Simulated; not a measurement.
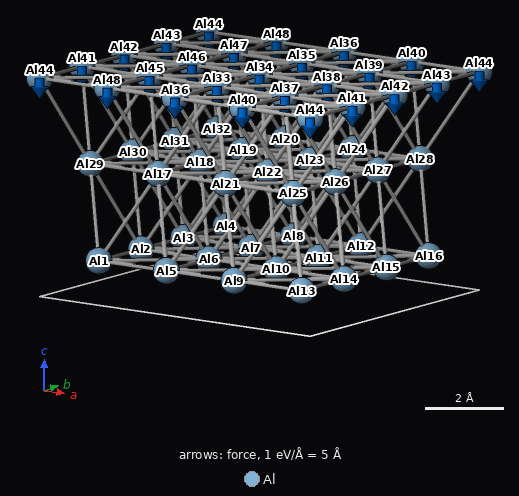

Starting geometry of a slab of composition Al (cut from the Fm-3m phase) with the computed forces as blue arrows. A ball-and-stick model of the cell of the calculation, outlined in the plane, without the vacuum, seen slightly off an axis.

Case: clean slab, lower planes held. The slab is the (1 1 1) face of Al. 16 atoms are held fixed.

Theory: DFT PBE, scalar-relativistic, plane waves, PAW. (plane-wave cutoff 420 eV; k-point mesh 2 × 2 × 1; occupations gaussian; smearing width 0.1 eV; no spin polarisation; dipole correction; atoms relaxed in a fixed cell; force threshold 0.03 eV/Å; at most 70 steps)

Question: What follows when this structure is relaxed?

Answer: It isn't relaxed: the largest force vector, on Al atoms, is 0.11 eV/Å. The atoms end up moving mostly along the starting forces (cosine between the two patterns 0.90). Over 1 accepted move (2 points after the start) the energy falls by 43.4 meV per cell of the calculation. Largest force component: 0.11 eV/Å at the start, 0.004 eV/Å at the end. The line search rejected the trial step at point 1 of the run, counted from 0. The largest moves, 0.050 Å, are those of 16 atoms (Al33, Al34, Al35, Al36 and others). Al33 goes along the normal (−c). The lattice vectors keep their values. Near-neighbour distances that change, for instance: Al10–Al21 2.857 → 2.838 Å.

The PBE relaxation behind this (48 atoms in its input) took 1.9 min of wall time on 4 threads of Intel Xeon at 2.5 GHz (Skylake/Cascade Lake), with a peak memory of 3.5 GiB. Launch command: `dft run input.yaml --threads 4 --pin off --max-ram 10240MiB --backend cpu --events-out ev --progress --plain --runs-dir out`. The host was shared, so the time is rough. The program was a development build.
